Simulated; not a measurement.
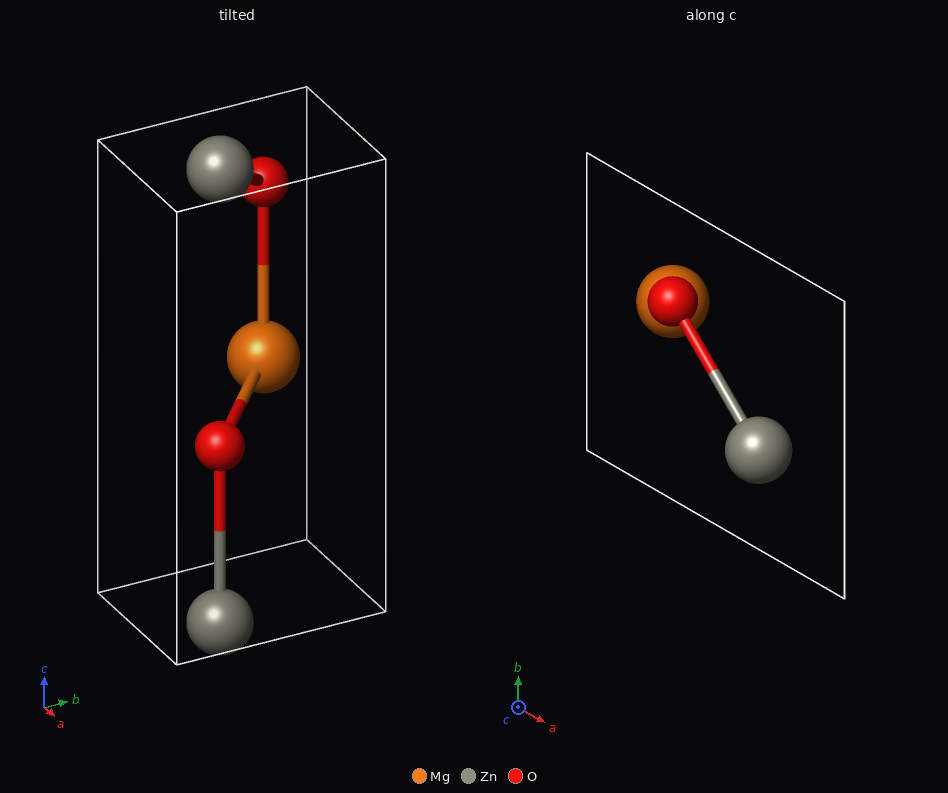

The image is a ball-and-stick drawing of a crystal, viewed slightly off an axis and along the c axis. Lines trace the edges of the conventional unit cell.

MgZnO2, space group P3m1 (No. 156), a = 3.131 Å, b = 3.131 Å, c = 4.925 Å, α = 90.00°, β = 90.00°, γ = 120.00°. The initial geometry was a structure listed in the Materials Project. The cell was then strained or its atoms displaced on purpose. The program was used for an electronic-structure calculation on it.

This one geometry was computed with an electronic-structure code (DFT, plane waves, PAW) at three levels of theory: PBE, HSE06 and r2SCAN. It was relaxed with r2SCAN and then strained.

Which level gives the highest pressure at this volume, and what does that say about its equilibrium volume?

Answer. Highest: PBE (27.1 GPa), which points to the largest equilibrium volume. Lowest, with the smallest volume: r2SCAN (21.6 GPa). Levels within 0.5 GPa of each other can't be told apart.

How does the band gap change with the level of theory?

Answer. PBE: a gap of 2.12 eV, direct; r2SCAN: a gap of 2.62 eV, direct; HSE06: a gap of 3.93 eV, direct.

Collect the results in a table.

Answer.
| level | cutoff (eV) | k-mesh of the run's cell | gap (eV) | pressure (GPa) |
| --- | --- | --- | --- | --- |
| PBE | 420 | 12×12×6 | 2.12 | 27.1 |
| HSE06 | 420 | 6×6×4 | 3.93 | 22.5 |
| r2SCAN | 500 | 12×12×6 | 2.62 | 21.6 |

Gaps are taken on the k-mesh, the band path or extra points of each run.

Wall-clock times with 4 atoms in the input: PBE single point, 3.2 s; r2SCAN single point, 5.9 s; HSE06 single point, 29 s. They ran on 4 threads of Arm Neoverse V1. Launch command: `dft run input.yaml --threads 4 --pin off --max-ram 4608MiB --backend cpu --events-out ev --progress --plain --runs-dir out`. This isn't a like-for-like benchmark. The hosts were shared, so the times are rough. The program was a development build.
